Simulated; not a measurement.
**Al: 9 runs along one coordinate**

System: Al (2 atoms in the cell).
Method: DFT r2SCAN, scalar-relativistic, plane waves, PAW, no spin polarisation.

The 9 runs differ only in the geometry, by a strain of the cell at fixed fractional positions. Against run 5, the strain is εxx = η and εyy = η. The structure derives from a Materials Project entry.

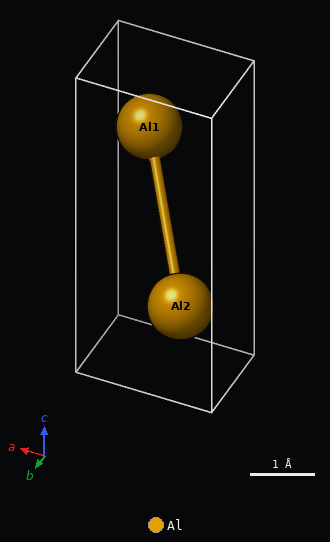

Figure 1. The structure of run 5 (ball-and-stick view of the cell of the calculation, seen at an oblique angle; atoms are numbered from 1 in the order of the input). An atom can appear more than once, as a periodic image.

## Input of run 5
```yaml
crystal:
  lattice:
    - [2.9179224272, 0.0, 0.0]
    - [-1.4589612136, 2.5269949482, 0.0]
    - [0.0, 0.0, 4.86685]
  atoms:
    - { symbol: Al, position: [0.6666666667, 0.3333333333, 0.75] }
    - { symbol: Al, position: [0.3333333333, 0.6666666667, 0.25] }
basis:
  ecutwfc: 500
kpoints:
  mp_grid: { grid: [18, 18, 10] }
hamiltonian:
  xc: r2scan
scf:
  occupations: { method: gaussian, width: 0.15 }
output:
  forces: true
  stress: true
  eigenvalues: true
```

Command:
```bash
dft run input.yaml --threads 1 --pin off --max-ram 2560MiB --backend cpu --events-out ev --progress --plain --runs-dir out
```

Lattice vectors (Å) and fractional positions of run 5:
```
   2.917922    0.000000    0.000000
  -1.458961    2.526995    0.000000
   0.000000    0.000000    4.866850
Al  0.666667  0.333333  0.750000
Al  0.333333  0.666667  0.250000
```

Run 2 differs from it as follows:
```diff
-    - [2.9179224272, 0.0, 0.0]
-    - [-1.4589612136, 2.5269949482, 0.0]
+    - [2.4960541245, 0.0, 0.0]
+    - [-1.2480270622, 2.161646281, 0.0]
```

## Results, with one run withheld

| run | strain parameter η (%) | free energy per atom, from the lowest run given (meV) | pressure (GPa) |
| --- | --- | --- | --- |
| 1 | −18.0723 | 788.32 | 59.23 |
| 2 | −14.4578 | ? | ? |
| 3 | −10.8434 | 112.39 | 16.52 |
| 4 | −7.2289 | 0.00 | 4.73 |
| 5 | 0.0000 | 23.65 | −7.79 |
| 6 | 3.6145 | 101.01 | −10.67 |
| 7 | 7.2289 | 201.95 | −12.16 |
| 8 | 9.0313 | 257.71 | −12.52 |
| 9 | 10.8434 | 315.61 | −12.69 |

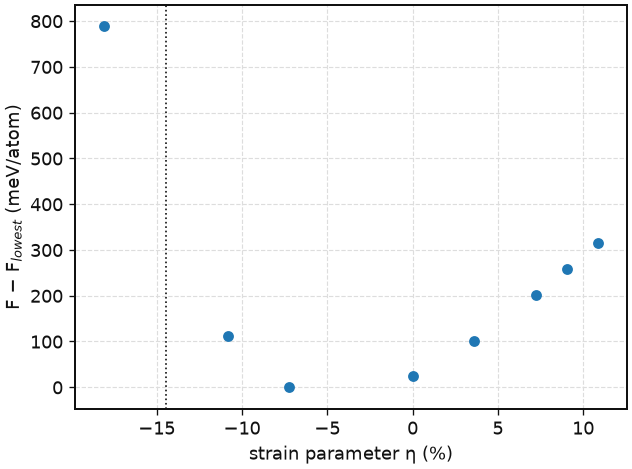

Figure 2. Free energy per atom of the runs given; the dotted line marks run 2.

What should run 2 give?

A cubic polynomial in the coordinate, fitted to the 8 runs given, misses them by at most 10.10 meV per atom. With x = η + 0.6783, it reads F = 0.78966 + 17.56 x + 1.9094 x² − 0.097464 x³ (meV per atom). At run 2 it gives 376.37 meV per atom, and the run itself gives 356.39. The fit has its minimum at η = −4.2822 %.

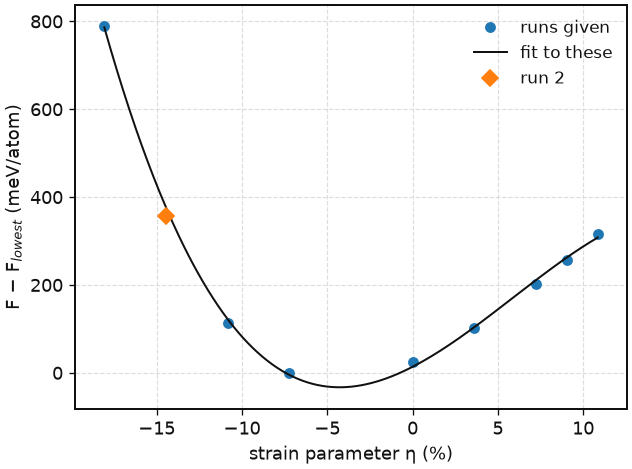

Figure 3. The fit and the withheld run.

## Output, shortened to warnings, some set-up lines, iterations and results (run 2)
```
Basis set: ecut = 500 eV, 659 PW (Γ), exchange–correlation on 80×80×144 points (64 copies of the dense FFT grid, shifted against one another)
Symmetry: 24 space group operations
k-points: 222 of 3240
Initial density: superposition of atomic densities (neutral atoms: chi_scale 0, normalization atom), corrected by the library's trained network
[...]
SCF iter   1: F=—  HF=-1079.967830 eV  |F-HF|=—  |Δ(HF+E_count)|=         —  Δρ=3.40e-3  dr2=2.83e-3  dr2_τ=2.19e-2  ethr=1.77e-3  ⟨swp⟩=5.5  Hψ=12922  notcnv=0
SCF iter   2: F=—  HF=-1079.975651 eV  |F-HF|=—  |Δ(HF+E_count)|=   7.82e-3  Δρ=2.83e-3  dr2=2.09e-3  dr2_τ=8.62e-6  ethr=4.71e-5  ⟨swp⟩=2.0  Hψ=4393  notcnv=0  defer=22
SCF iter   3: F=—  HF=-1079.975033 eV  |F-HF|=—  |Δ(HF+E_count)|=   6.18e-4  Δρ=7.44e-4  dr2=1.58e-4  dr2_τ=2.41e-6  ethr=3.49e-5  ⟨swp⟩=1.5  Hψ=1814  notcnv=0  defer=22
SCF iter   4: F=—  HF=-1079.975018 eV  |F-HF|=—  |Δ(HF+E_count)|=   1.51e-5  Δρ=3.95e-4  dr2=4.35e-5  dr2_τ=2.98e-7  ethr=2.64e-6  ⟨swp⟩=1.0  Hψ=1522  notcnv=0  defer=22
SCF iter   5: F=—  HF=-1079.975009 eV  |F-HF|=—  |Δ(HF+E_count)|=   8.49e-6  Δρ=2.63e-5  dr2=2.24e-7  dr2_τ=4.89e-10  ethr=7.25e-7  ⟨swp⟩=1.5  Hψ=1800  notcnv=0  defer=22
SCF iter   6: F=-1079.975009 eV  HF=-1079.975009 eV  |F-HF|=5.15e-9  |Δ(HF+E_count)|=   6.30e-8  Δρ=8.78e-6  dr2=2.14e-8  dr2_τ=6.87e-11  ethr=1.67e-9  ⟨swp⟩=5.5  Hψ=7469  …
SCF 1 converged in 6 iterations: F = -1079.975009 eV  dr2 = 2.14e-8
SCF converged after 6 iterations
Free energy (F): -1079.975009 eV
Harris-Foulkes:  -1079.975009 eV  (|F-HF|=5.15e-9)
Internal energy: -1079.966501 eV  (E = F + TS)
E sigma→0 (E₀):  -1079.970755 eV
Entropy (-TS):   -0.008508 eV (-4.254 meV/atom)
Fermi energy:    10.444776 eV
--- Per-component energies (eV) ---
  E_band       = 30.634903
  E_kinetic    = 54.373815
  E_local      = 25.834065  (includes V_loc(G=0)·N_el)
  E_nonlocal   = 21.378658
  E_hartree    = 0.593882
  E_xc         = -76.847103
  E_vxc        = -66.845280  (∫ρ·V_xc dr)
  E_paw        = -947.361048  (= ΣΔE_a)
  E_vpaw       = -7.881791  (= ΣTr[D̂ρ^β])
  E_aug_tail   = -0.000002  (compensation charges beyond the density's cutoff)
  E_vtau       = 2.587644  (kinetic-family band-sum trace: ∫τ·v_τ [+ j·A + Jᵃ·Aᵃ] dr)
  E_ewald      = -157.818553
  E_core_change = -0.120216  (= ΣΔE_core)
  E_smearing   = -0.008508  (= −TS)
  E_closure    = 0.000000  (closes the sum)
  Σ components = -1079.975009   (vs F -1079.975009, Δ=0.00e0)
--- Forces (eV/Å), atoms counted from 1 ---
  atom   1  Al    -0.00000000    -0.00000000     0.00000000
  atom   2  Al     0.00000000     0.00000000     0.00000000
  max |Σ_I F_I| component: 5.78e-18 eV/Å
--- Stress (GPa, compression-positive) ---
       47.098313      -0.000000       0.000000
       -0.000000      47.098313       0.000000
        0.000000       0.000000       7.423381
  P = ⅓ Tr σ = 33.8733 GPa (338.733 kbar)
```

Run times: 9 timed runs behind this (r2SCAN single point; inputs of 2 atoms) took 13 to 22 s of wall time each (median 17 s), on one thread of Intel Xeon at 2.5 GHz (Skylake/Cascade Lake). The hosts were shared, so the times are rough. The program was a development build.
